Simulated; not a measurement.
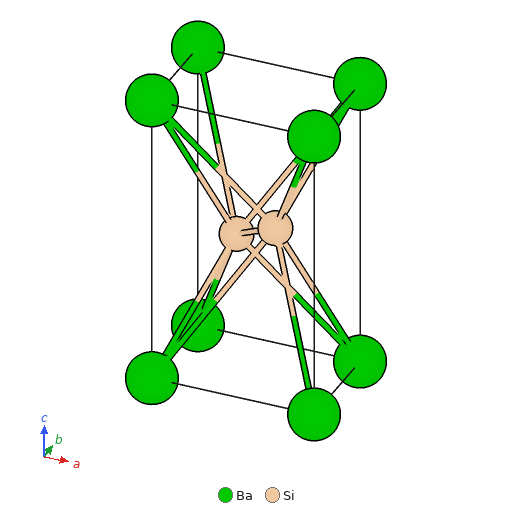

System: BaSi₂, space group P-3m1 (No. 164). The picture shows the cell.

The given structure:
```xyz
3
Lattice="4.0704 0.0000 0.0000 -2.0352 3.5251 0.0000 0.0000 0.0000 5.3366" Properties=species:S:1:pos:R:3 pbc="T T T"
Ba    0.0000    0.0000    0.0000
Si    0.0000    2.3501    2.3285
Si    2.0352    1.1750    3.0081
```

Method: energy, stress and cell of a relaxed crystal along a series of strains, atoms and what the cell freedom names relaxed within the symmetry; plane waves with PAW datasets, Γ-centred k mesh; energies extrapolated to zero smearing. Level: PBE, no spin polarisation.

```csv
setting,value
wave cutoff,420 eV
k mesh,12×12×8
occupations,Gaussian
smearing width,0.1 eV
strain kind,stretch along c with a and b held
cell freedom,"cell held, only c stretched"
```

Predict the energy change against strain. The strain takes the values −4.5, −3.0, −1.5, 0.0, 1.5, 3.0, 4.5 %.

The energy rises on both sides of the starting structure, which is therefore the lowest of these points. The energy change is 12.61 meV/atom at strain −4.5 % and 11.08 meV/atom at 4.5 %; the lowest computed point is at strain 0.0 % (0.00 meV/atom), and no other minimum shows. The solid is metallic at every point.

```json
{"strain (%)": "-4.5", "energy change (meV/atom)": "12.61"}
{"strain (%)": "-3.0", "energy change (meV/atom)": "5.58"}
{"strain (%)": "-1.5", "energy change (meV/atom)": "1.38"}
{"strain (%)": "0.0", "energy change (meV/atom)": "0.00"}
{"strain (%)": "1.5", "energy change (meV/atom)": "1.27"}
{"strain (%)": "3.0", "energy change (meV/atom)": "5.01"}
{"strain (%)": "4.5", "energy change (meV/atom)": "11.08"}
```

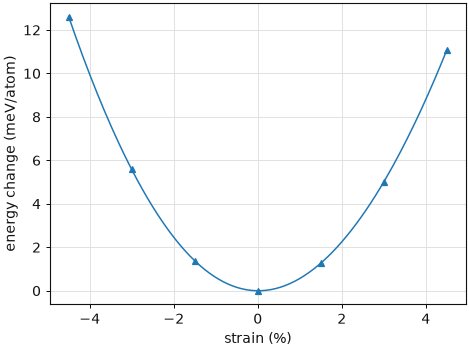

Wall times with 3 atoms in the input: PBE single point, 8.6 s; PBE relaxation (6 runs), 18 to 20 s each. They ran on one thread (processor not recorded). Launch command of the longest: `dft run input.yaml --threads 1 --pin off --max-ram 1331MiB --backend cpu --events-out ev --progress --plain --runs-dir out`. Each time covers all that its run computed. The program was a development build.
